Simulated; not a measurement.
# Band-structure calculation of BaFeO3

The run: band-structure calculation of BaFeO3 (5 atoms in the cell). Method and program: DFT PBE+U, scalar-relativistic, plane waves, PAW, Ueff = 5.3 eV on Fe d, spin-polarised.

The structure derives from an entry of the Crystallography Open Database. Figures and captions count atoms from 1; the log counts them from 0 in places.

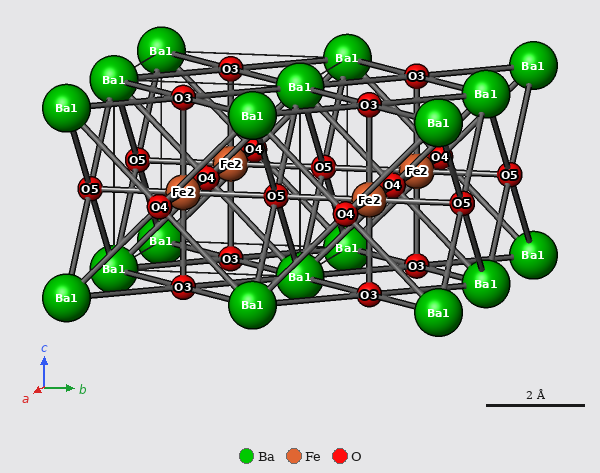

**Figure 1.** The structure (ball-and-stick view of the cell of the calculation, repeated 2 × 2 × 1, seen slightly off an axis; atoms are numbered from 1 in the order of the input).

Input
```yaml
crystal:
  lattice:
    - [3.9468269143, 0.0, 0.0]
    - [0.0, 3.9468269143, 0.0]
    - [0.0, 0.0, 3.9468269143]
  atoms:
    - { symbol: Ba, position: [0.0, 0.0, 0.0] }
    - { symbol: Fe, position: [0.5, 0.5, 0.5], spin: 4.0 }
    - { symbol: O, position: [0.5, 0.5, 0.0] }
    - { symbol: O, position: [0.0, 0.5, 0.5] }
    - { symbol: O, position: [0.5, 0.0, 0.5] }
basis:
  ecutwfc: 420
kpoints:
  mp_grid: { grid: [10, 10, 10] }
  band_path:
    path:
      - [[0.0, 0.0, 0.0], [0.0, 0.5, 0.0], [0.5, 0.5, 0.0], [0.0, 0.0, 0.0], [0.5, 0.5, 0.5], [0.0, 0.5, 0.0]]
      - [[0.5, 0.5, 0.5], [0.5, 0.5, 0.0]]
    npoints: 14
hamiltonian:
  xc: pbe
  hubbard: { sites: [{ species: Fe, l: d, u_eff: 5.3 }] }
scf:
  occupations: { method: gaussian, width: 0.1 }
  n_extra_bands: 12
output:
  forces: true
  stress: true
  eigenvalues: true
  populations: true
  dos: { projected: true, de: 0.02, nscf_kmesh: { grid: [15, 15, 15] } }
  bader: true
magnetization:
  spin_polarized: true
```

Run on 2 threads of Arm Neoverse V2, 24 GiB of memory available, shared host.

Launched with:
```bash
dft run input.yaml --threads 2 --pin off --max-ram 5120MiB --backend cpu --events-out ev --progress --plain --runs-dir out
```

Log
```
Ba: projections on atomic orbitals take those of the free atom [Kr 4d10] 5s2 5p6 6s2, of charge +0.00 (hamiltonian.pseudopotentials.projection_atoms); the dataset's partial waves leave at most 9.7e-6 of an orbital's norm unspanned inside its sphere
Fe: projections on atomic orbitals take those of the free atom [Ne] 3s2 3p6 3d6 4s2, of charge +0.00 (hamiltonian.pseudopotentials.projection_atoms); the dataset's partial waves leave at most 1.1e-6 of an orbital's norm unspanned inside its sphere
O: projections on atomic orbitals take those of the free atom [He] 2s2 2p4, of charge +0.00 (hamiltonian.pseudopotentials.projection_atoms); the dataset's partial waves leave at most 1.9e-8 of an orbital's norm unspanned inside its sphere
scf.n_extra_bands = 12 over 22 filled bands (N_el = 44.0): the run solves 34 bands
Engine: dft, aarch64-unknown-linux-gnu
Pseudopotentials: kind: paw
Pseudopotential: Ba, paw, valence charge 10, recommended cutoff 420 eV (normal), Ba.paw
Pseudopotential: Fe, paw, valence charge 16, recommended cutoff 420 eV (normal), Fe.paw
Pseudopotential: O, paw, valence charge 6, recommended cutoff 420 eV (normal), O.paw
Functional definition: PBE
  parameter kappa = 0.804
  parameter beta = 0.06672455060314922
  exchange = pbe_x(kappa = kappa, mu = beta*pi^2/3)
  correlation = pbe_c(beta = beta)
Crystal: 5 atoms, lattice volume = 61.481 Å³
Basis set: ecut = 420 eV, 1213 PW (Γ), exchange–correlation on 54×54×54 points (8 copies of the dense FFT grid, shifted against one another)
Bands: 34, of which v1, the nominal top of the filled ones, is band 22 counted from 1 (21 counted from 0)
Symmetry: 48 space group operations
Space group: Pm-3m (ITA 221), of the structure as read, at distance tolerance 3.9e-5 Å
Magnetic group: BNS 221.92 (UNI 1594), of the structure as read, at distance tolerance 3.9e-5 Å
k-points: 56 of 1000
Non-local potential: Ba, projectors of the file, l = 0: 3, l = 1: 2, l = 2: 2, l = 3: 2
Non-local potential: Fe, projectors of the file, l = 0: 3, l = 1: 2, l = 2: 3, l = 3: 1
Non-local potential: O, projectors of the file, l = 0: 2, l = 1: 2, l = 2: 1
PAW form: soft (Blöchl's): semilocal exchange-correlation on the pseudo side does not see the compensation charge
PAW one-centre angular grid: Ba, 194 points (default); XC on 64 Gauss nodes
PAW one-centre angular grid: Fe, 590 points (default); XC on 64 Gauss nodes
PAW one-centre angular grid: O, 110 points (default); XC on 64 Gauss nodes
Initial density: superposition of atomic densities (chi_scale 0.1, normalization cell, long waves kept (reshape's long-wave potential 0.00 eV rms))
Starting moments: Σ|m| = 4 μB on 1 of 5 sites
Initial wavefunctions: pseudopotential atomic-orbital guess
Functional: x = pbe(κ = 0.804, μ = 0.2195149727645171), c = pbe(β = 0.06672455060314922)
SCF iter   1: F=—  HF=-12131.748979 eV  |F-HF|=—  |Δ(HF+E_count)|=         —  Δρ=4.31e-2 (↑3.74e-2 ↓4.31e-2)  dr2=3.07e0  dr2_m=3.60e-1  M=4.000 μB ∫|m|=4.383 μB  β_m=1.00  ethr=3.10e-3  ⟨swp⟩=8.0  Hψ=20242  notcnv=0  defer=103
preconditioner: auto → Kerker (q_TF=auto, 2.580 Å⁻¹)  [metal: Δε(μ)=0.081 eV  Ē_g=14.609 eV  σ=0.100 eV  W_gap=0.39  n_scr=18 (ndim 8)  ℏωp=28.4 eV  f_vac=0.000  D(μ)=1.15/eV (n_scr^D=6)]
spin=Collinear: Kerker preconditioning applied to the charge; magnetization (m = ρ↑ − ρ↓) channel mixes plain (no charge-response kernel on spin).
SCF iter   2: F=—  HF=-12131.602669 eV  |F-HF|=—  |Δ(HF+E_count)|=   1.46e-1  Δρ=2.36e-2 (↑2.24e-2 ↓2.36e-2)  dr2=2.06e0  dr2_m=5.41e-3  M=4.000 μB ∫|m|=4.463 μB  β_m=1.00  ethr=3.10e-3  ⟨swp⟩=2.1  Hψ=5338  notcnv=0  defer=718
SCF iter   3: F=—  HF=-12131.291970 eV  |F-HF|=—  |Δ(HF+E_count)|=   3.11e-1  Δρ=1.22e-2 (↑1.22e-2 ↓1.14e-2)  dr2=2.87e-1  dr2_m=6.12e-3  M=4.033 μB ∫|m|=4.402 μB  β_m=0.30  ethr=3.10e-3  ⟨swp⟩=4.0  Hψ=6356  notcnv=0  defer=712
SCF iter   4: F=—  HF=-12131.314666 eV  |F-HF|=—  |Δ(HF+E_count)|=   2.27e-2  Δρ=8.09e-3 (↑8.09e-3 ↓6.82e-3)  dr2=1.47e-1  dr2_m=2.68e-3  M=4.039 μB ∫|m|=4.407 μB  β_m=1.00  ethr=6.53e-4  ⟨swp⟩=2.6  Hψ=6289  notcnv=0  defer=705
SCF iter   5: F=—  HF=-12131.322182 eV  |F-HF|=—  |Δ(HF+E_count)|=   7.52e-3  Δρ=4.48e-3 (↑3.82e-3 ↓4.48e-3)  dr2=1.50e-2  dr2_m=3.78e-3  M=4.077 μB ∫|m|=4.390 μB  β_m=0.30  ethr=3.34e-4  ⟨swp⟩=2.7  Hψ=6314  notcnv=0  defer=705
SCF iter   6: F=—  HF=-12131.347029 eV  |F-HF|=—  |Δ(HF+E_count)|=   2.48e-2  Δρ=5.01e-3 (↑2.72e-3 ↓5.01e-3)  dr2=1.77e-2  dr2_m=3.98e-3  M=4.090 μB ∫|m|=4.382 μB  β_m=0.30  ethr=3.41e-5  ⟨swp⟩=2.1  Hψ=4728  notcnv=0  defer=705
SCF iter   7: F=—  HF=-12131.357000 eV  |F-HF|=—  |Δ(HF+E_count)|=   9.97e-3  Δρ=2.36e-3 (↑2.36e-3 ↓1.42e-3)  dr2=8.79e-4  dr2_m=1.46e-3  M=4.087 μB ∫|m|=4.384 μB  β_m=1.00  ethr=3.41e-5  ⟨swp⟩=2.9  Hψ=6115  notcnv=0  defer=705
SCF iter   8: F=—  HF=-12131.365143 eV  |F-HF|=—  |Δ(HF+E_count)|=   8.14e-3  Δρ=9.83e-4 (↑9.83e-4 ↓7.78e-4)  dr2=2.28e-4  dr2_m=2.29e-4  M=4.101 μB ∫|m|=4.384 μB  β_m=0.30  ethr=2.00e-6  ⟨swp⟩=2.6  Hψ=6527  notcnv=0  defer=702
SCF iter   9: F=—  HF=-12131.368961 eV  |F-HF|=—  |Δ(HF+E_count)|=   3.82e-3  Δρ=7.97e-4 (↑7.97e-4 ↓6.01e-4)  dr2=6.68e-4  dr2_m=1.20e-4  M=4.103 μB ∫|m|=4.385 μB  β_m=1.00  ethr=5.17e-7  ⟨swp⟩=2.5  Hψ=6087  notcnv=0  defer=702
SCF iter  10: F=—  HF=-12131.370115 eV  |F-HF|=—  |Δ(HF+E_count)|=   1.15e-3  Δρ=4.68e-4 (↑4.68e-4 ↓2.70e-4)  dr2=1.11e-4  dr2_m=5.73e-5  M=4.109 μB ∫|m|=4.384 μB  β_m=0.30  ethr=5.17e-7  ⟨swp⟩=2.1  Hψ=4345  notcnv=0  defer=702
SCF iter  11: F=—  HF=-12131.370789 eV  |F-HF|=—  |Δ(HF+E_count)|=   6.74e-4  Δρ=4.16e-4 (↑3.72e-4 ↓4.16e-4)  dr2=3.70e-6  dr2_m=8.62e-5  M=4.112 μB ∫|m|=4.383 μB  β_m=0.30  ethr=2.52e-7  ⟨swp⟩=2.5  Hψ=5293  notcnv=0  defer=702
SCF iter  12: F=—  HF=-12131.371179 eV  |F-HF|=—  |Δ(HF+E_count)|=   3.90e-4  Δρ=4.56e-4 (↑3.40e-4 ↓4.56e-4)  dr2=1.32e-5  dr2_m=8.68e-5  M=4.114 μB ∫|m|=4.382 μB  β_m=0.30  ethr=8.41e-9  ⟨swp⟩=2.8  Hψ=5692  notcnv=0  defer=702
Mixer restart at iter 12: flushing history
spin-set hold released at iteration 12 (settled: charge residual and site-moment steps within their bounds): the magnetisation degrees of freedom join the quasi-Newton model from the next iteration; the mixer history was flushed
SCF iter  13: F=—  HF=-12131.371392 eV  |F-HF|=—  |Δ(HF+E_count)|=   2.14e-4  Δρ=4.24e-4 (↑3.21e-4 ↓4.24e-4)  dr2=1.30e-5  dr2_m=7.60e-5  M=4.116 μB ∫|m|=4.382 μB  β_m=0.62  ethr=8.41e-9  ⟨swp⟩=2.2  Hψ=5629  notcnv=0  defer=702
SCF iter  14: F=—  HF=-12131.371691 eV  |F-HF|=—  |Δ(HF+E_count)|=   2.99e-4  Δρ=1.96e-4 (↑1.96e-4 ↓1.34e-4)  dr2=3.55e-6  dr2_m=1.40e-5  M=4.122 μB ∫|m|=4.381 μB  β_m=0.82  ethr=8.41e-9  ⟨swp⟩=2.9  Hψ=6771  notcnv=0  defer=702
SCF iter  15: F=—  HF=-12131.371709 eV  |F-HF|=—  |Δ(HF+E_count)|=   1.73e-5  Δρ=2.25e-4 (↑9.21e-5 ↓2.25e-4)  dr2=3.94e-5  dr2_m=6.20e-6  M=4.125 μB ∫|m|=4.380 μB  β_m=0.69  ethr=8.06e-9  ⟨swp⟩=2.3  Hψ=5572  notcnv=0  defer=702
SCF iter  16: F=—  HF=-12131.371704 eV  |F-HF|=—  |Δ(HF+E_count)|=   4.78e-6  Δρ=2.29e-5 (↑1.75e-5 ↓2.29e-5)  dr2=4.56e-7  dr2_m=8.32e-8  M=4.125 μB ∫|m|=4.380 μB  β_m=0.84  ethr=8.06e-9  ⟨swp⟩=2.2  Hψ=5504  notcnv=0  defer=702
iter 17 met the thresholds in force, and the SCF goes on: an eigenvalue changes by 0.81 meV, over its tolerance of 0.50 meV (output.eigenvalues, Limitations)
SCF iter  17: F=-12131.371704 eV  HF=-12131.371704 eV  |F-HF|=2.57e-8  |Δ(HF+E_count)|=   1.38e-8  Δρ=8.94e-6 (↑4.94e-6 ↓8.94e-6)  dr2=4.35e-8  dr2_m=1.32e-8  M=4.125 μB ∫|m|=4.380 μB  β_m=0.92  ethr=2.27e-10  ⟨swp⟩=11.8  Hψ=22905  notcnv=0
iter 18 met the thresholds in force, and the SCF goes on: an eigenvalue changes by 0.98 meV, over its tolerance of 0.50 meV (output.eigenvalues, Limitations)
SCF iter  18: F=-12131.371704 eV  HF=-12131.371704 eV  |F-HF|=2.32e-8  |Δ(HF+E_count)|=   4.52e-9  Δρ=4.01e-6 (↑4.01e-6 ↓3.17e-6)  dr2=2.51e-8  dr2_m=1.84e-9  M=4.125 μB ∫|m|=4.380 μB  β_m=1.00  ethr=9.88e-11  ⟨swp⟩=2.3  Hψ=11609  notcnv=0
Mixer restart at iter 18: flushing history
SCF iter  19: F=-12131.371704 eV  HF=-12131.371704 eV  |F-HF|=4.19e-7  |Δ(HF+E_count)|=   6.92e-8  Δρ=1.75e-5 (↑1.06e-5 ↓1.75e-5)  dr2=4.32e-7  dr2_m=1.28e-8  M=4.125 μB ∫|m|=4.380 μB  β_m=1.00  ethr=5.71e-11  ⟨swp⟩=2.0  Hψ=5562  notcnv=0  κ⁻¹=1.0e0(r=1)
SCF iter  20: F=-12131.371704 eV  HF=-12131.371704 eV  |F-HF|=1.25e-8  |Δ(HF+E_count)|=   7.04e-8  Δρ=3.17e-6 (↑2.10e-6 ↓3.17e-6)  dr2=1.41e-8  dr2_m=2.09e-10  M=4.125 μB ∫|m|=4.380 μB  ethr=5.71e-11  ⟨swp⟩=3.1  Hψ=12061  notcnv=0
SCF 1 converged in 20 iterations: F = -12131.371704 eV  dr2 = 1.41e-8
  greatest PAW one-centre occupation: 1.001 electrons in one spin orbital (limit 2), on the Fe atom at site 1 (counted from 0), in its partial waves of l = 1
```

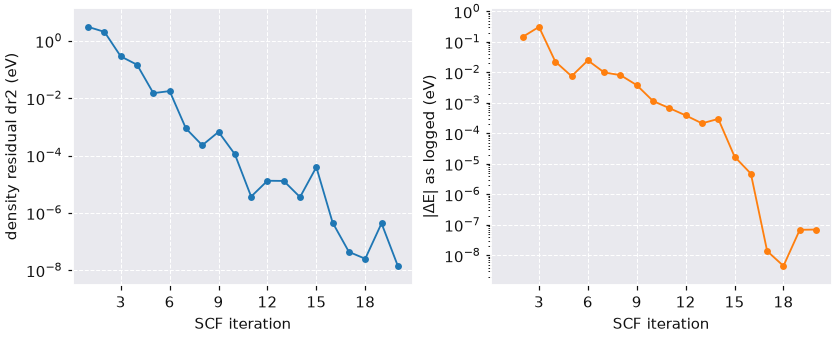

**Figure 2.** Convergence of the self-consistent field: density residual dr2 and size of the energy change against the SCF iteration. The residual falls unevenly and jumps up by a factor of two or more 4 times on the way down.

```
NSCF: frozen V_eff on 86 k-points
NSCF: frozen V_eff on 120 k-points
SCF converged after 20 iterations
an eigenvalue changed by more than its tolerance at an iteration that met the thresholds in force, so the SCF went on 2 times, its first undamped step at iteration 18: the last check found none over its tolerance
Magnetization: 4.1254 μB (24.0627 up, 19.9373 down)
Absolute magnetization: 4.3954 μB (∫|ρ↑−ρ↓|, with the PAW one-centre terms)
Spin contamination: 0.2725 ħ² per cell (⟨S²⟩ above its minimum at these occupations)
Per-site moments (μB) at R_I (Å): [(0.007099492029854191, 1.1512165810493316), (3.640348815259424, 0.814033051074375), (0.035911974378108905, 0.814033051074375), (0.03591197437810942, 0.814033051074375), (0.03591197437810891, 0.814033051074375)]
Free energy (F): -12131.371704 eV
Harris-Foulkes:  -12131.371704 eV  (|F-HF|=1.25e-8)
Internal energy: -12131.363929 eV  (E = F + TS)
E sigma→0 (E₀):  -12131.367816 eV
Entropy (-TS):   -0.007775 eV (-1.555 meV/atom)
Fermi energy:    10.685601 eV
--- Per-component energies (eV) ---
  E_band       = -314.870172
  E_kinetic    = 1033.580292
  E_local      = -4116.717956  (includes V_loc(G=0)·N_el)
  E_nonlocal   = 421.461879
  E_hartree    = 1680.650553
  E_xc         = -507.746970
  E_vxc        = -570.467657  (∫ρ·V_xc dr)
  E_hubbard    = 2.483871  (on-site DFT+U / exact-exchange correction)
  E_vhub       = -10.466270  (the Hubbard potential's part of the band-sum identity)
  E_paw        = -7062.499670  (= ΣΔE_a)
  E_vpaw       = -433.570959  (= ΣTr[D̂ρ^β])
  E_aug_tail   = 0.008216  (compensation charges beyond the density's cutoff)
  E_ewald      = -3582.584143
  E_smearing   = -0.007775  (= −TS)
  E_closure    = 0.000000  (closes the sum)
  Σ components = -12131.371704   (vs F -12131.371704, Δ=0.00e0)
--- Forces (eV/Å), atoms counted from 1 ---
  atom   1  Ba    -0.00000000     0.00000000    -0.00000000
  atom   2  Fe     0.00000000    -0.00000000    -0.00000000
  atom   3  O      0.00000000    -0.00000000    -0.00000000
  atom   4  O      0.00000000    -0.00000000    -0.00000000
  atom   5  O      0.00000000    -0.00000000     0.00000000
  max |Σ_I F_I| component: 1.71e-28 eV/Å
--- Stress (GPa, compression-positive) ---
        7.660338       0.000000       0.000000
        0.000000       7.660338      -0.000000
        0.000000      -0.000000       7.660338
  P = ⅓ Tr σ = 7.6603 GPa (76.603 kbar)
--- Band table (eV; the first three rows and the last of 112) ---
  k-point 0 ↑: bands = ["-80.7032", "-46.6414", "-46.6414", "-46.6414", "-13.7118", "-6.7378", "-5.9507", "-5.9507", "1.0462", "1.0462", "1.0462", "3.4726", "3.4726", "3.4726", "5.3670", "5.3670", "7.3367", "7.3367", "7.3367", "9.4320", "9.4320", "9.4320", "10.4607", "10.4607", "10.4607", "16.0605", "16.0605", "17.6314", "19.1021", "19.1021", "19.1021", "21.5014", "22.1950", "22.5333"]
  k-point 1 ↑: bands = ["-80.7032", "-46.6415", "-46.6414", "-46.6414", "-13.6975", "-6.7440", "-5.9563", "-5.9470", "1.0581", "1.0581", "1.0897", "3.4712", "3.4712", "3.4738", "4.9980", "5.3667", "7.3138", "7.3138", "7.6288", "9.3481", "9.4238", "9.4238", "10.3511", "10.4255", "10.4255", "16.2448", "16.2593", "17.8736", "19.1276", "19.2613", "19.2613", "21.6072", "22.1565", "22.5306"]
  k-point 2 ↑: bands = ["-80.7032", "-46.6417", "-46.6413", "-46.6413", "-13.6596", "-6.7819", "-5.9436", "-5.9375", "1.0888", "1.0888", "1.2021", "3.4713", "3.4713", "3.4770", "4.2874", "5.3658", "7.2356", "7.2356", "8.1172", "9.1423", "9.4260", "9.4260", "10.1029", "10.3304", "10.3304", "16.7311", "16.8085", "18.5440", "19.1984", "19.6807", "19.6807", "21.7108", "22.0506", "22.5200"]
  k-point 55 ↓: bands = ["-76.0336", "-42.0857", "-42.0857", "-42.0857", "-13.3589", "-5.7755", "-5.7755", "-5.7755", "0.3363", "0.3363", "0.3363", "4.5787", "6.6681", "6.6681", "8.6741", "8.6741", "8.6741", "10.7519", "10.7519", "10.7519", "13.5785", "13.5785", "13.5785", "15.5246", "15.5246", "17.7358", "17.7358", "17.7358", "21.6070", "21.6070", "21.8171", "21.8171", "21.8171", "22.0814"]
Occupation matrices written to [file]
--- Löwdin populations: 5 sites ---
  site symbol       q [e]    m [muB]
     0     Ba      8.2541     0.0107
     1     Fe     14.4307     3.7935
     2      O      6.9636     0.0933
     3      O      6.9636     0.0933
     4      O      6.9636     0.0933
  spilling = 0.009644 (of n_electrons = 44.000000)
--- Bader charges: 5 sites ---
  site symbol  charge [e]  shift [e]    m [muB]
     0     Ba      1.5401     0.0000     0.0178
     1     Fe      1.8710     0.0014     3.9110
     2      O     -1.1371     0.0005     0.0655
     3      O     -1.1370     0.0005     0.0655
     4      O     -1.1370     0.0005     0.0655
  estimated error of the sums over rays = 5.0e-4 e
```

File bader_charges.tsv
```
# site	symbol	x_ang	y_ang	z_ang	partial_charge_e	electrons	volume_ang3	relative_density_drop	shared_charge_e	partial_wave_shift_e	spin_moment_mub
# quadrature_error_electrons = 5.0e-4
0	Ba	0.0000	0.0000	0.0000	1.54013	54.45987	19.72	-	1.54013	0.00000	0.01781
1	Fe	1.9734	1.9734	1.9734	1.87102	24.12898	7.23	-	1.87102	0.00140	3.91097
2	O	1.9734	1.9734	0.0000	-1.13705	9.13705	11.51	-	-1.13705	0.00047	0.06554
3	O	0.0000	1.9734	1.9734	-1.13705	9.13705	11.51	-	-1.13705	0.00047	0.06554
4	O	1.9734	0.0000	1.9734	-1.13705	9.13705	11.51	-	-1.13705	0.00047	0.06554
```

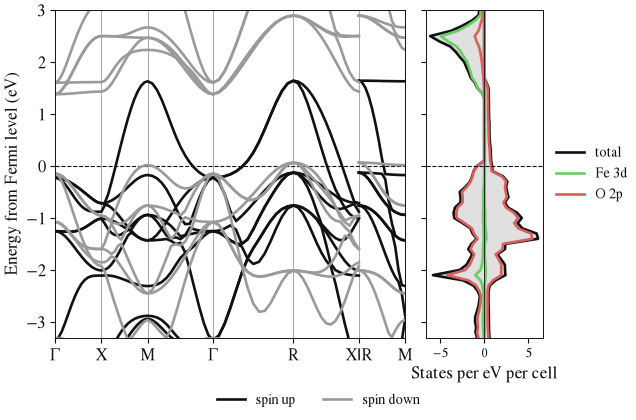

**Figure 3.** Band structure along Γ–X–M–Γ–R–X|R–M and density of states (projected on Löwdin-orthogonalised atomic shells), with energies from the Fermi level. Bands cross the Fermi level: a metal at this level of theory.

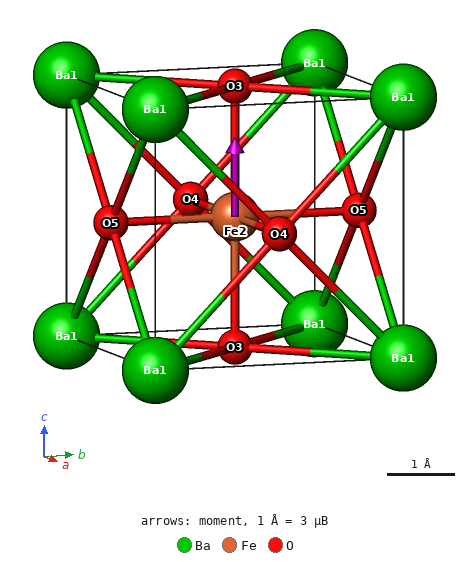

**Figure 4.** Magnetic moments of the sites as pink arrows (ball-and-stick view of the cell of the calculation, seen slightly off an axis; atoms are numbered from 1 in the order of the input); small moments hardly show. The run is collinear, so the axis drawn is arbitrary. Site moments: Fe2 (3.64 μB). They are counted near the atoms and needn't add up to the moment of the cell.

Summary

```json
{"quantity": "outcome", "value": "converged"}
{"quantity": "space group (tolerance 0.01 Å)", "value": "Pm-3m (221)"}
{"quantity": "electrons treated", "value": "44"}
{"quantity": "free energy", "value": "−12131.3717 eV"}
{"quantity": "Fermi energy", "value": "10.686 eV"}
{"quantity": "gap on the k-point mesh", "value": "none (metallic)"}
{"quantity": "net moment of the cell", "value": "4.13 μB"}
{"quantity": "integrated absolute moment", "value": "4.40 μB"}
{"quantity": "pressure", "value": "7.66 GPa"}
{"quantity": "largest force (length of the vector)", "value": "under 0.001 eV/Å"}
{"quantity": "wall time", "value": "47 s (CPU time 91 s)"}
{"quantity": "peak memory", "value": "0.58 GiB"}
```

The electronic state found may not be the lowest one. The cell is under a pressure of 7.7 GPa at this level, so it is not at its volume of zero pressure.
